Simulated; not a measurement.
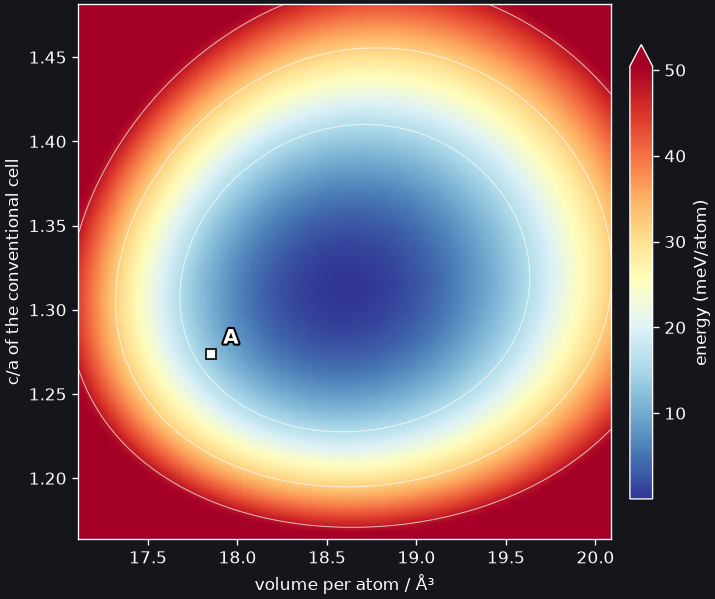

NiTe (P6_3/mmc, No. 194; 4 atoms in the cell). The energy is mapped over volume and the cell's shape. First axis: volume per atom. Second axis: c/a of the conventional cell. Nothing is relaxed (symmetry fixes all fractional coordinates). The scan uses a 9 × 9 grid. Points are written as (first, second). Energies: meV/atom, counted from the lowest grid point. The runs have no spin polarisation; a magnetic state may lie lower. Computed with DFT PBE, scalar-relativistic, plane waves, PAW. Settings: cutoff 520 eV, k-mesh 12×12×8 in the order of the run's cell vectors, gaussian smearing 0.15 eV, no spin polarisation.

In the figure: a smooth colour map with a few white contour lines, one colour for all values above the top of the scale, the point A. Between grid points the surface is interpolated.

Which way does the force act at A, and how strong is it?

A, at (17.855 Å³, 1.274), is not a stationary point. The computed force is 28 meV/atom for each Å³ towards larger values of volume per atom and 158 meV/atom for each unit towards larger values of c/a of the conventional cell.

Timing: the run behind this (4 atoms in its input) took 8.2 min of wall time on 4 threads of Arm Neoverse V1. Launch command: `dft run input.yaml --threads 4 --pin off --max-ram 8192MiB --backend cpu --events-out ev --progress --plain --runs-dir out`. The host was shared, so the time is rough. The program was a development build.
